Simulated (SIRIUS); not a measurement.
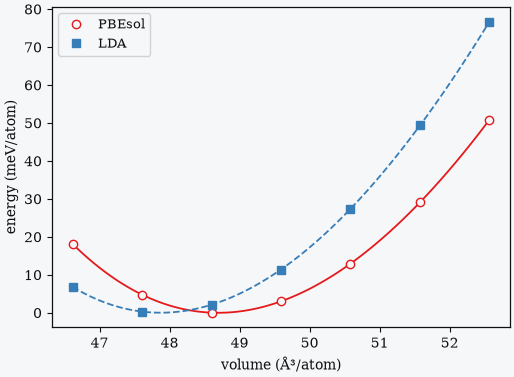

The figure shows the energy against volume, with one curve for each functional, for WS₂ (space group P-6m2).

Computed with SIRIUS 7.12.0: all-electron LAPW DFT, no spin polarisation; energies at scaled volumes of the given cell, shape and fractions fixed, counted from the fit's minimum, third-order Birch-Murnaghan fit. All runs: no spin polarisation.

k mesh 10×10×2; occupations Fermi–Dirac; smearing width 0.05 eV; potentials all electron FP LAPW.

Q: Order the curves by fitted equilibrium volume, smallest first.

A: LDA 47.873, PBEsol 48.695 Å³/atom.

Q: Order the curves by fitted bulk modulus, smallest first.

A: PBEsol 60.6, LDA 63.0 GPa.

Keep in mind: the atomic fractions, and in a volume scan the shape, are frozen while scaling, which makes layered, chain and framework solids too stiff.

Time and hardware: of two timed runs behind this (inputs of 3 atoms), the shorter needed 73 min of wall time and the longer 85 min, on 2 threads of Intel Xeon at 2.5 GHz (Skylake/Cascade Lake). The hosts were shared with other jobs.
